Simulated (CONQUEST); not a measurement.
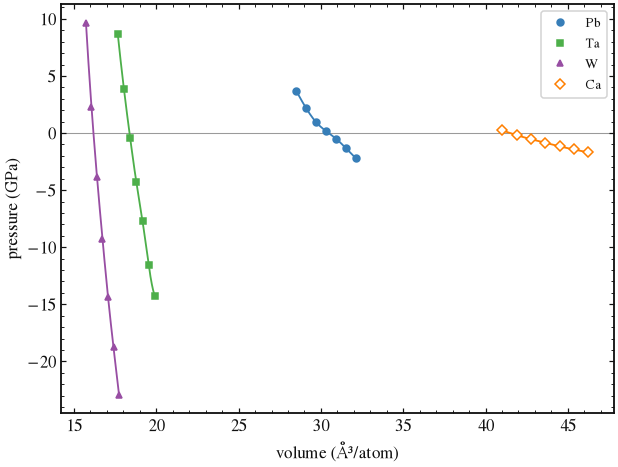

The plot gives the computed pressure against volume, with one curve for each element, for Ca, Pb, Ta and W (all in space group Fm-3m (No. 225)).

Calculation (CONQUEST 1.3): DFT in numerical atomic orbitals with pseudopotentials, no spin polarisation; energies at scaled volumes of the given cell, shape and fractions fixed, counted from the fit's minimum, third-order Birch-Murnaghan fit. Level: PBEsol.

- occupations: Fermi–Dirac
- smearing width: 0.05 eV
- potentials: PseudoDojo NC PBEsol

Settings that differ: Pb: k mesh 8×8×6; Ta: k mesh 9×9×6; W: k mesh 9×9×7; Ca: k mesh 7×7×5.

Order the curves by fitted equilibrium volume, smallest first.

Answer. W 16.190, Ta 18.374, Pb 30.460, Ca 41.479 Å³/atom.

Order the curves by fitted bulk modulus, smallest first.

Answer. Ca 18.4, Pb 43.5, Ta 201.4, W 306.7 GPa.

For Pb: what does the pressure do across the range?

Answer. It falls from 3.69 GPa at volume 28.50 Å³/atom to −2.23 GPa at 32.14 Å³/atom, and changes sign near 30.47 Å³/atom.

For Ta: read off the course of the pressure.

Answer. It falls from 8.65 GPa at volume 17.66 Å³/atom to −14.27 GPa at 19.92 Å³/atom, and changes sign near 18.37 Å³/atom.

For W: how does the pressure vary with volume?

Answer. It falls from 9.65 GPa at volume 15.73 Å³/atom to −22.91 GPa at 17.73 Å³/atom, and changes sign near 16.19 Å³/atom.

Note: spin-orbit coupling left out, heavy elements (Pb).

Run times: 4 timed runs behind this (PBEsol equation of state) needed 2.8 to 9.7 min of wall time each, on one thread of various AMD EPYC and Intel Xeon processors. The hosts were shared, so the times are rough.
